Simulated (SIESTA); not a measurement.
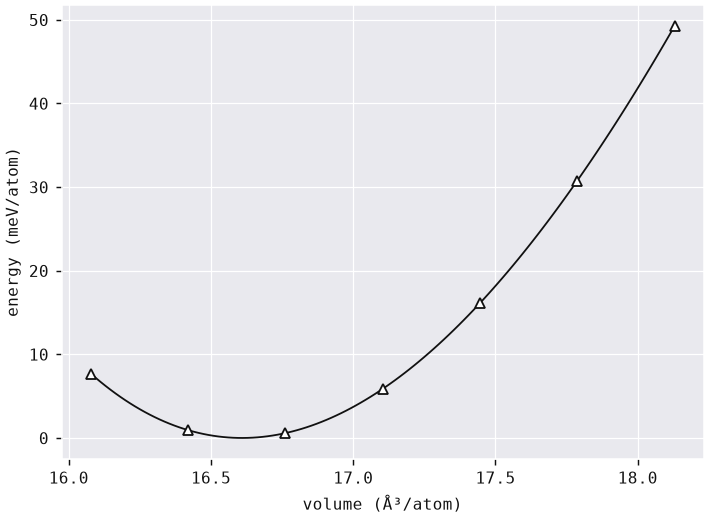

Plotted: energy against volume for NiSb, space group P6_3/mmc (No. 194).

Cell as given: a = 3.928 Å, b = 3.928 Å, c = 5.120 Å, α = 90.00°, β = 90.00°, γ = 120.00°; 4 atoms.

Method: DFT in numerical atomic orbitals with pseudopotentials, collinear spins; energies at scaled volumes of the given cell, shape and fractions fixed, counted from the fit's minimum, third-order Birch-Murnaghan fit (SIESTA 5.4.2). Level: LDA, collinear spin.

```tsv
setting	value
k mesh	6×6×4
occupations	Fermi–Dirac
smearing width	0.05 eV
potentials	PseudoDojo 0.4 standard, converted to PSML, two zetas on semicore shells
program settings	basis DZP, mesh cutoff 800 Ry
```

The numbers behind the figure:

| volume (Å³/atom) | energy (meV/atom) |
| --- | --- |
| 16.08 | 7.71 |
| 16.42 | 0.90 |
| 16.76 | 0.60 |
| 17.10 | 5.90 |
| 17.45 | 16.13 |
| 17.79 | 30.75 |
| 18.13 | 49.29 |

Note: mulliken charges of long orbitals; short basis over semicore shells; the atomic fractions, and in a volume scan the shape, are frozen while scaling, which makes layered, chain and framework solids too stiff.

The LDA equation of state behind this (4 atoms in its input) took 22 min on one thread of Intel Xeon Platinum 8375C (Ice Lake). The host was shared with other jobs.
